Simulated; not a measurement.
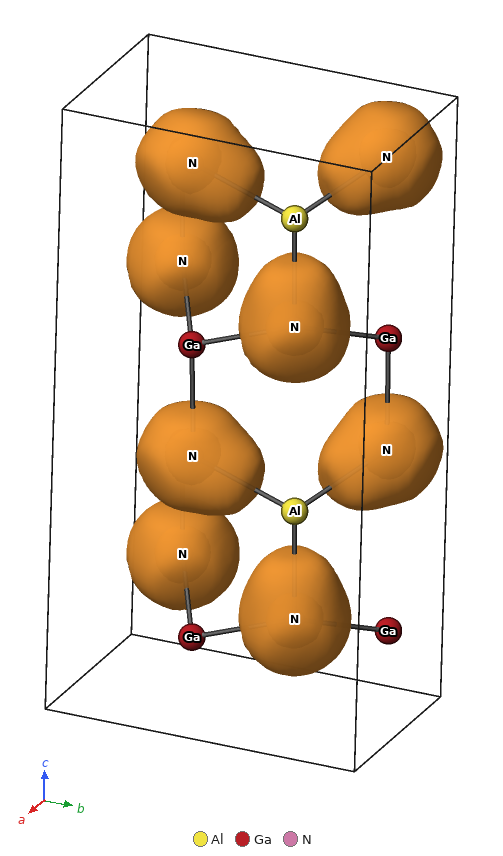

Figure 1: AlGa₃N₄. Isosurface of the electron localisation function at 0.7 (orange), seen at an oblique angle. Core shells and regions of very low density are left out. Sticks mark near contacts.

Space group P1; a cell that goes back to a database of computed crystals (as listed there, or changed since), not necessarily the ambient phase; not relaxed (largest force 1.0 eV/Å).

These are results of DFT PBEsol, scalar-relativistic, plane waves, PAW, not measurements.

Core electrons are frozen (PAW), and the valence fields are smoothed inside the atomic spheres.

Question: Where are the electrons localised?

Answer: At this value the surface marks out six regions on N in which the atom's valence shell and bonds are merged and two regions wrapped around N (the valence shell of each), counted in one cell of 16 atoms. Regions shared between cells count once.

Values along some short contacts:
Al–N (1.89 Å): the ELF peaks at about 0.90 between the atoms, as expected for a polar covalent bond. Ga–N (1.94 Å): the ELF peaks at about 0.85 in the valence shell of N, 0.7 Å from its nucleus, and is about 0.50 at the midpoint.

Cost: the PBEsol single point behind this (16 atoms in its input) needed 62 s on 2 threads of Arm Neoverse V2, with a peak memory of 0.84 GiB. Command: `dft run input.yaml --threads 2 --pin off --max-ram 5120MiB --backend cpu --events-out ev --progress --plain --runs-dir out`. The host was shared, so the time is rough. The program was a development build.
